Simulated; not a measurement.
System: Al₂Cu, space group I4/mcm (No. 140).

Starting cell:
```yaml
crystal:
  lattice:
    - [-2.99655, 2.99655, 2.41392]
    - [2.99655, -2.99655, 2.41392]
    - [2.99655, 2.99655, -2.41392]
  atoms:
    - { symbol: Al, position: [0.15932, 0.65932, 0.81864] }
    - { symbol: Al, position: [0.65932, 0.84068, 0.50000] }
    - { symbol: Al, position: [0.84068, 0.34068, 0.18136] }
    - { symbol: Al, position: [0.34068, 0.15932, 0.50000] }
    - { symbol: Cu, position: [0.75000, 0.75000, 0.00000] }
    - { symbol: Cu, position: [0.25000, 0.25000, 0.00000] }
```

Method: all atoms of one element of a crystal moved along a line, all else fixed, by plane-wave density functional theory with PAW datasets, free energies less that of the undisturbed cell; scalar-relativistic. Level: PBEsol, no spin polarisation.

```csv
setting,value
wave cutoff,420 eV
k mesh,12×12×12
occupations,Gaussian
smearing width,0.15 eV
k shift,"(0, 0, 0) (mesh steps)"
start,relaxed
moved element,Cu
direction,"(0, 0, -1) (Cartesian unit vector)"
```

Predict the energy change and force along the direction (sum over moved atoms) against displacement. The displacement takes the values −0.300, −0.150, 0.000, 0.225 Å.

The energy rises on both sides of the starting structure, which is therefore the lowest of these points. The energy change is 0.3490 eV/cell at displacement −0.300 Å and 0.1994 eV/cell at 0.225 Å; the lowest computed point is at displacement 0.000 Å (0.0000 eV/cell), and no other minimum shows among the points. The force along the direction (sum over moved atoms) falls from 2.24 eV/Å at displacement −0.300 Å to −1.74 eV/Å at 0.225 Å, and changes sign near 0.00 Å.

```
displacement (Å)  energy change (eV/cell)  force along the direction (sum over moved atoms) (eV/Å)
          -0.300                   0.3490                                                     2.24
          -0.150                   0.0896                                                     1.18
           0.000                   0.0000                                                     0.00
           0.225                   0.1994                                                    -1.74
```

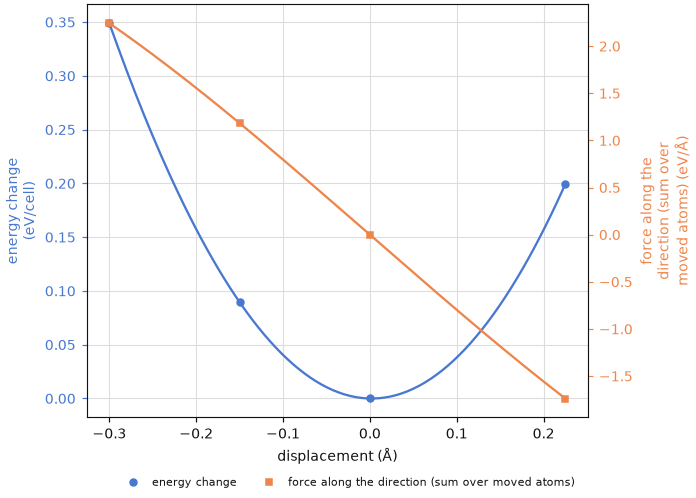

Run times: 4 of the runs behind this (PBEsol single point; inputs of 6 atoms) took 15 to 53 s of wall time each, on 1 to 2 threads of Arm Neoverse V1 or Intel Xeon Platinum 8259CL (Skylake/Cascade Lake). Launch command of the longest: `dft run input.yaml --threads 1 --pin off --max-ram 2560MiB --backend cpu --events-out ev --progress --plain --runs-dir out`. The hosts were shared with other jobs. The program was a development build.
